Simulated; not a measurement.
K₂LiAlH₆

```yaml
crystal:
  lattice:
    - [7.82986, 0.00000, 0.00000]
    - [0.00000, 7.82986, 0.00000]
    - [0.00000, 0.00000, 7.82986]
  atoms:
    - { symbol: K, position: [0.75000, 0.25000, 0.25000] }
    - { symbol: K, position: [0.25000, 0.75000, 0.25000] }
    - { symbol: K, position: [0.25000, 0.25000, 0.75000] }
    - { symbol: K, position: [0.75000, 0.75000, 0.75000] }
    - { symbol: K, position: [0.25000, 0.25000, 0.25000] }
    - { symbol: K, position: [0.75000, 0.75000, 0.25000] }
    - { symbol: K, position: [0.75000, 0.25000, 0.75000] }
    - { symbol: K, position: [0.25000, 0.75000, 0.75000] }
    - { symbol: Li, position: [0.50000, 0.00000, 0.00000] }
    - { symbol: Li, position: [0.00000, 0.50000, 0.00000] }
    - { symbol: Li, position: [0.00000, 0.00000, 0.50000] }
    - { symbol: Li, position: [0.50000, 0.50000, 0.50000] }
    - { symbol: Al, position: [0.00000, 0.00000, 0.00000] }
    - { symbol: Al, position: [0.50000, 0.50000, 0.00000] }
    - { symbol: Al, position: [0.50000, 0.00000, 0.50000] }
    - { symbol: Al, position: [0.00000, 0.50000, 0.50000] }
    - { symbol: H, position: [0.22856, 0.00000, 0.00000] }
    - { symbol: H, position: [0.72856, 0.50000, 0.00000] }
    - { symbol: H, position: [0.72856, 0.00000, 0.50000] }
    - { symbol: H, position: [0.22856, 0.50000, 0.50000] }
    - { symbol: H, position: [0.50000, 0.27144, 0.00000] }
    - { symbol: H, position: [0.00000, 0.77144, 0.00000] }
    - { symbol: H, position: [0.00000, 0.27144, 0.50000] }
    - { symbol: H, position: [0.50000, 0.77144, 0.50000] }
    - { symbol: H, position: [0.77144, 0.00000, 0.00000] }
    - { symbol: H, position: [0.27144, 0.50000, 0.00000] }
    - { symbol: H, position: [0.27144, 0.00000, 0.50000] }
    - { symbol: H, position: [0.77144, 0.50000, 0.50000] }
    - { symbol: H, position: [0.00000, 0.22856, 0.00000] }
    - { symbol: H, position: [0.50000, 0.72856, 0.00000] }
    - { symbol: H, position: [0.50000, 0.22856, 0.50000] }
    - { symbol: H, position: [0.00000, 0.72856, 0.50000] }
    - { symbol: H, position: [0.00000, 0.00000, 0.22856] }
    - { symbol: H, position: [0.50000, 0.50000, 0.22856] }
    - { symbol: H, position: [0.50000, 0.00000, 0.72856] }
    - { symbol: H, position: [0.00000, 0.50000, 0.72856] }
    - { symbol: H, position: [0.50000, 0.00000, 0.27144] }
    - { symbol: H, position: [0.00000, 0.50000, 0.27144] }
    - { symbol: H, position: [0.00000, 0.00000, 0.77144] }
    - { symbol: H, position: [0.50000, 0.50000, 0.77144] }
```

Space group Fm-3m; a structure from a database of computed crystals, not necessarily the ambient phase.

Method: DFT r2SCAN, scalar-relativistic, plane waves, PAW.

What can the converged valence pseudo-density and electron localisation function tell about the bonding?

Al–H (1.79 Å): the density is about 0.32 e/Å³ at the midpoint; the ELF climbs to about 1 towards the hydrogen.
Li–H (2.13 Å): the density is about 0.09 e/Å³ at the midpoint; the ELF climbs to about 1 towards the hydrogen (a hydride-like H with a filled shell, bound largely ionically).
K–H (2.77 Å): ρ is about 0.08 e/Å³ halfway; the ELF climbs to about 1 towards the hydrogen: an ionic contact to a hydride ion.
Bader's partition of the density gives K +0.79, Li +0.89, Al +2.32 and H −0.80 e.

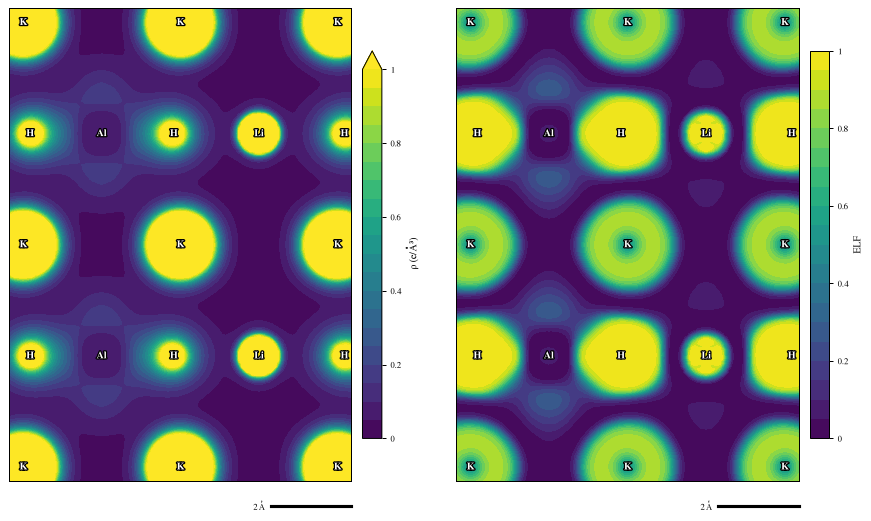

Computed valence pseudo-density and electron localisation function on the (011) plane of the conventional cell, in this order. 

The density is the valence pseudo-density of a PAW calculation; it isn't the true density close to the nuclei.

Timing: the r2SCAN single point behind this (10 atoms in its input) took 42 s on 2 threads of Arm Neoverse V2, with a peak memory of 0.79 GiB. Launch command: `dft run input.yaml --threads 2 --pin off --max-ram 5120MiB --backend cpu --events-out ev --progress --plain --runs-dir out`. The host was shared, and the program was a development build.
